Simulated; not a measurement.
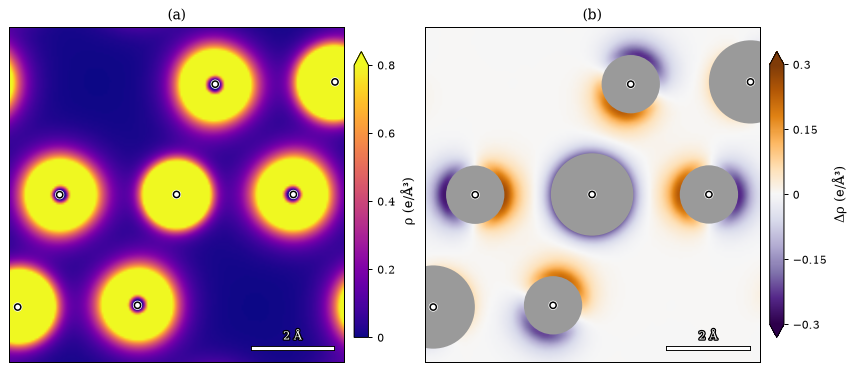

A point defect in SrCl2, in a 36-site supercell (relaxed): (a) valence pseudo-density and (b) its difference from the perfect crystal, on a plane through the defect site (centre) and two of its neighbours; periodic copies of the defect may show near the edges. Circles mark nuclei; grey discs cover the cores in (b).

Host space group Fm-3m; k mesh 2×2×2, Gaussian smearing of 0.05 eV; spin-polarised. The defect started at one place with small seeded moments; other sites and spin states weren't tried.

Level of theory: DFT PBE, scalar-relativistic, plane waves, PAW.

Which defect is it: Ca on a strontium site, a chlorine vacancy or interstitial H?

Ca on a strontium site: the site holds an atom whose density differs from that of its host twins. Counted by group, the number of valence electrons is unchanged (the map also holds the semicore shells that the PAW files keep).

Time and hardware: 3 timed runs behind this (inputs of 36 atoms) took 15 s to 2.6 min of wall time each, on 4 threads of Arm Neoverse V2. The machines were shared with other jobs. The program was a development build.
